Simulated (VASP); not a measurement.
**Two runs on SiC**

System: SiC (F-43m, 2 atoms in the cell).
Method of run 1: Kohn-Sham DFT of a periodic cell, PBE, VASP PAW PBE potentials, recommended, no spin polarisation (VASP 6.6.1).

The structure derives from an entry of the Crystallography Open Database. 

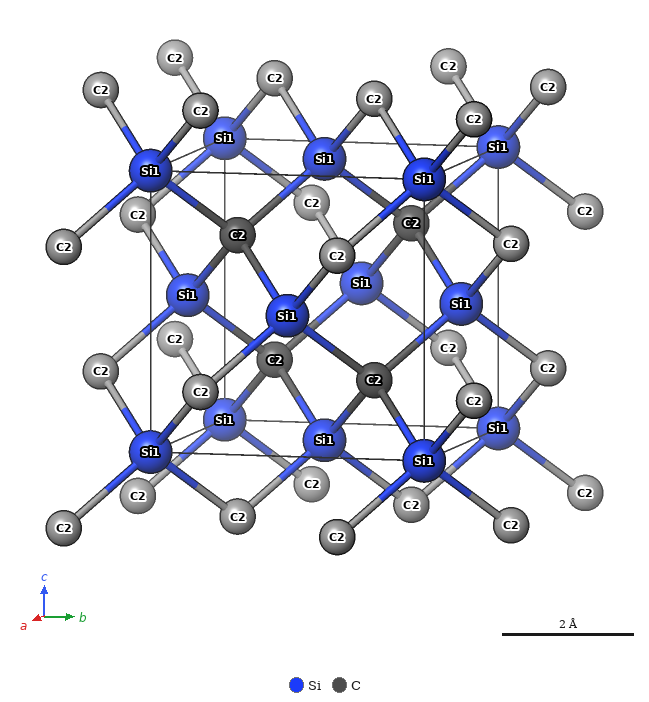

Figure 1. The input geometry (ball-and-stick view of the cell 4 times as large as that of the calculation, set on its symmetry axes, seen slightly off an axis; neighbours outside the cell are drawn fainter; atoms are numbered from 1 in the order of the input). Near neighbours in the crystal (not all of them lie inside the picture): Si has 4 C at 1.89 Å; C has 4 Si at 1.89 Å.

### INCAR, run 1
```
SYSTEM = SiC
  PREC = Accurate
  ENCUT = 600
  EDIFF = 1E-6
  ISMEAR = -1
  SIGMA = 0.05
  LREAL = .FALSE.
  LASPH = .TRUE.
  NELM = 100
  ALGO = Normal
  ISIF = 3
  LWAVE = .FALSE.
  LCHARG = .FALSE.
  GGA = PE
  IBRION = 2
  NSW = 40
  EDIFFG = -0.01
```

### KPOINTS, run 1
```
regular mesh
0
G
  10 10 10
  0 0 0
```

### POSCAR, run 1
```
SiC
1.0
    0.0000000000      2.1790000000      2.1790000000
    2.1790000000      0.0000000000      2.1790000000
    2.1790000000      2.1790000000      0.0000000000
Si C
1 1
Direct
    0.0000000000      0.0000000000      0.0000000000
    0.7500000000      0.7500000000      0.7500000000
```

Command:
```bash
cat potpaw_PBE.64/Si/POTCAR potpaw_PBE.64/C/POTCAR > POTCAR
mpirun -np 1 vasp_std > vasp.out
```

Hardware: 1 thread of Intel Xeon @ 2.90GHz (Ice Lake), 128 GiB of memory available, shared host.

### OSZICAR and lines of OUTCAR (run 1)
```
N       E                     dE             d eps       ncg     rms          rms(c)
DAV:   1     0.671175182849E+01    0.67118E+01   -0.44030E+03   768   0.950E+02
DAV:   2    -0.164937845271E+02   -0.23206E+02   -0.22187E+02  1072   0.115E+02
DAV:   3    -0.169119879030E+02   -0.41820E+00   -0.41820E+00   880   0.191E+01
DAV:   4    -0.169133592226E+02   -0.13713E-02   -0.13713E-02  1128   0.117E+00
DAV:   5    -0.169133598312E+02   -0.60859E-06   -0.60859E-06   928   0.219E-02    0.880E+00
DAV:   6    -0.151204836584E+02    0.17929E+01   -0.76060E+00   808   0.157E+01    0.387E+00
DAV:   7    -0.150665019921E+02    0.53982E-01   -0.34223E-01  1144   0.416E+00    0.177E+00
[...]
DAV:   6    -0.150589578074E+02    0.11340E-05   -0.53841E-07   480   0.631E-03    0.305E-03
DAV:   7    -0.150589580237E+02   -0.21624E-06   -0.12730E-07   416   0.266E-03
   2 F= -.15058958E+02 E0= -.15058958E+02  d E =0.161633E-03
       N       E                     dE             d eps       ncg     rms          rms(c)
DAV:   1    -0.150631326845E+02   -0.41749E-02   -0.59031E-02   800   0.213E+00    0.267E-01
DAV:   2    -0.150621306726E+02    0.10020E-02   -0.26093E-03   936   0.336E-01    0.131E-01
DAV:   3    -0.150619236382E+02    0.20703E-03   -0.33494E-04   944   0.130E-01    0.346E-02
DAV:   4    -0.150618893864E+02    0.34252E-04   -0.52191E-05   848   0.441E-02    0.163E-02
DAV:   5    -0.150618896329E+02   -0.24643E-06   -0.14464E-06   800   0.982E-03
   3 F= -.15061890E+02 E0= -.15061890E+02  d E =-.276998E-02
[... from OUTCAR:]
  free energy    TOTEN  =       -15.06188963 eV
  energy without entropy =      -15.06188962  energy(sigma->0) =      -15.06188963
 E-fermi :   8.6533     XC(G=0): -11.2947     alpha+bet :-16.2052
  free  energy   TOTEN  =       -15.0618896329 eV
  energy  without entropy=      -15.0618896179  energy(sigma->0) =      -15.06188963
```

The input of run 2 differs as follows (lines with − go, lines with + come):
```diff
-  NELM = 100
-  ALGO = Normal
+  NELM = 60
+  ALGO = Fast
-  GGA = PE
+  GGA = 91
-  NSW = 40
-  EDIFFG = -0.01
+  NSW = 60
+  EDIFFG = -0.005
-regular mesh
+Automatic mesh
```

How does run 2 compare with run 1?

The total energies belong to different methods, so their difference says nothing on which is more stable or more accurate. The gap on the mesh goes from 1.37 to 1.41 eV. The SCF takes 27 iterations over all geometry steps against 24.

### OSZICAR and lines of OUTCAR (run 2)
```
N       E                     dE             d eps       ncg     rms          rms(c)
DAV:   1     0.674205761354E+01    0.67421E+01   -0.44026E+03   768   0.950E+02
DAV:   2    -0.165664684580E+02   -0.23309E+02   -0.22277E+02  1072   0.115E+02
DAV:   3    -0.169913057346E+02   -0.42484E+00   -0.42484E+00   880   0.192E+01
DAV:   4    -0.169927179449E+02   -0.14122E-02   -0.14122E-02  1128   0.118E+00
DAV:   5    -0.169927185811E+02   -0.63621E-06   -0.63620E-06   928   0.224E-02    0.874E+00
RMM:   6    -0.151138303728E+02    0.18789E+01   -0.29436E+00   752   0.117E+01    0.359E+00
RMM:   7    -0.150874644081E+02    0.26366E-01   -0.69340E-01   752   0.646E+00    0.184E+00
[...]
RMM:   6    -0.150727532246E+02   -0.59165E-06   -0.73320E-06   744   0.263E-02
   2 F= -.15072753E+02 E0= -.15072753E+02  d E =0.153481E-03
       N       E                     dE             d eps       ncg     rms          rms(c)
DAV:   1    -0.150773243757E+02   -0.45717E-02   -0.63753E-02   904   0.221E+00    0.279E-01
RMM:   2    -0.150762077851E+02    0.11166E-02   -0.12928E-03   752   0.300E-01    0.138E-01
RMM:   3    -0.150759928639E+02    0.21492E-03   -0.48563E-04   752   0.184E-01    0.346E-02
RMM:   4    -0.150759541727E+02    0.38691E-04   -0.52088E-05   752   0.631E-02    0.147E-02
RMM:   5    -0.150759531570E+02    0.10157E-05   -0.10150E-05   752   0.280E-02    0.134E-02
RMM:   6    -0.150759539796E+02   -0.82256E-06   -0.18328E-06   577   0.132E-02
   3 F= -.15075954E+02 E0= -.15075954E+02  d E =-.304727E-02
[... from OUTCAR:]
  free energy    TOTEN  =       -15.07595398 eV
  energy without entropy =      -15.07595397  energy(sigma->0) =      -15.07595397
 E-fermi :   8.6208     XC(G=0): -11.2991     alpha+bet :-16.1932
  free  energy   TOTEN  =       -15.0759539796 eV
  energy  without entropy=      -15.0759539691  energy(sigma->0) =      -15.07595397
```

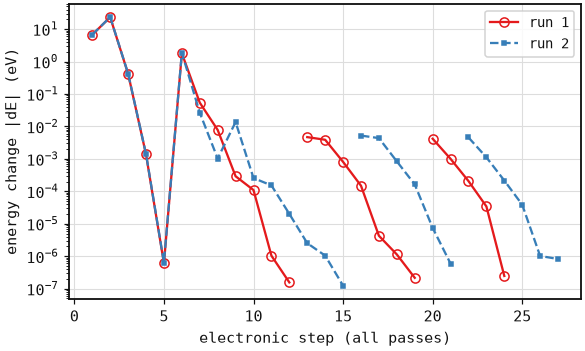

Figure 2. Convergence of the two runs: energy change |dE| against the electronic step. A break in a curve parts two SCF passes. Run 1 takes 24 steps in all, and run 2 takes 27.

### The two runs side by side

| quantity | run 1 | run 2 |
| --- | --- | --- |
| outcome | converged | converged |
| free energy per atom (eV) | −7.5309 | −7.5380 |
| gap on the mesh (eV) | 1.37 | 1.41 |
| pressure (GPa) | 0.01 | 0.01 |
| volume per atom (Å³) | 10.49 | 10.50 |
| largest force (eV/Å) | 0.000 | 0.000 |
| SCF iterations | 24 | 27 |
| irreducible k-points | 47 | 47 |

Of two timed runs behind this (inputs of 2 atoms), the shorter took 21 s of wall time and the longer 27 s, on one MPI rank of Intel Xeon Platinum 8375C (Ice Lake). Among them: PBE cell relaxation, 27 s. The machines were shared with other jobs.
